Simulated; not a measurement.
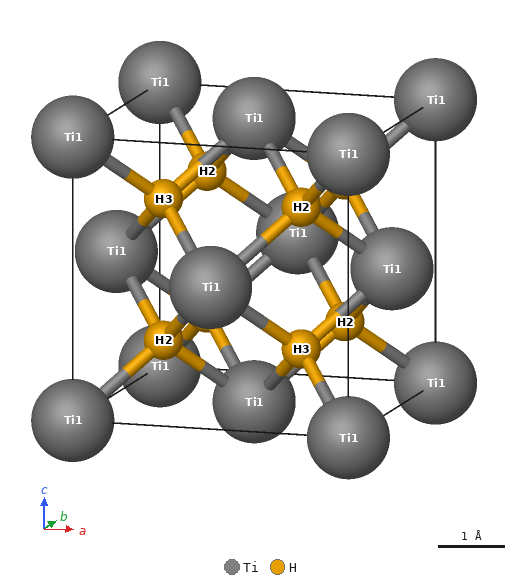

Reference structure: solid TiH$_{2}$ (set up in Fm-3m). A ball-and-stick model of the conventional cell (4 times the calculation's cell), seen slightly off an axis. Lengths and directions refer to the drawn axes.

The calculation used DFT PBE, scalar-relativistic, plane waves, PAW. Settings: plane-wave cutoff 420 eV; k-point mesh 16 × 16 × 16; occupations gaussian; smearing width 0.1 eV; no spin polarisation.

Change: All lengths are scaled by +3.2 % (volume +10.0 %), the atoms keeping their fractional coordinates. No relaxation follows.

Input
```yaml
crystal:
  lattice:
    - [0.0, 2.2827530686, 2.2827530686]
    - [2.2827530686, 0.0, 2.2827530686]
    - [2.2827530686, 2.2827530686, 0.0]
  atoms:
    - { symbol: Ti, position: [0.0, 0.0, 0.0] }
    - { symbol: H, position: [0.25, 0.25, 0.25] }
    - { symbol: H, position: [0.75, 0.75, 0.75] }
basis:
  ecutwfc: 420
kpoints:
  mp_grid: { grid: [16, 16, 16] }
hamiltonian:
  xc: pbe
scf:
  occupations: { method: gaussian, width: 0.1 }
output:
  forces: true
  stress: true
  eigenvalues: true
```

Command:
```bash
dft run input.yaml --threads 1 --pin off --max-ram 2560MiB --backend cpu --events-out ev --progress --plain --runs-dir out
```

Question: What does the calculation give for the changed structure?

Answer: It costs 27.3 meV per atom. Pressure: 0.0 GPa before, −11.1 GPa after. All forces vanish by symmetry. Some distances before and after: H–Ti 1.915 → 1.977 Å. The space group stays Fm-3m (No. 225).

The changed structure in the same view:

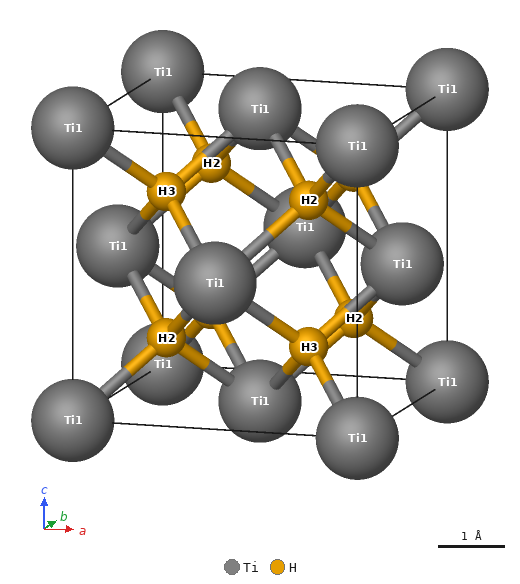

Wall-clock times with 3 atoms in the input: PBE single point, 2.3 s; PBE cell relaxation, 11 s. They ran on one thread of Arm Neoverse V1. The times give a sense of scale, and aren't a controlled comparison. The hosts were shared with other jobs. The program was a development build.
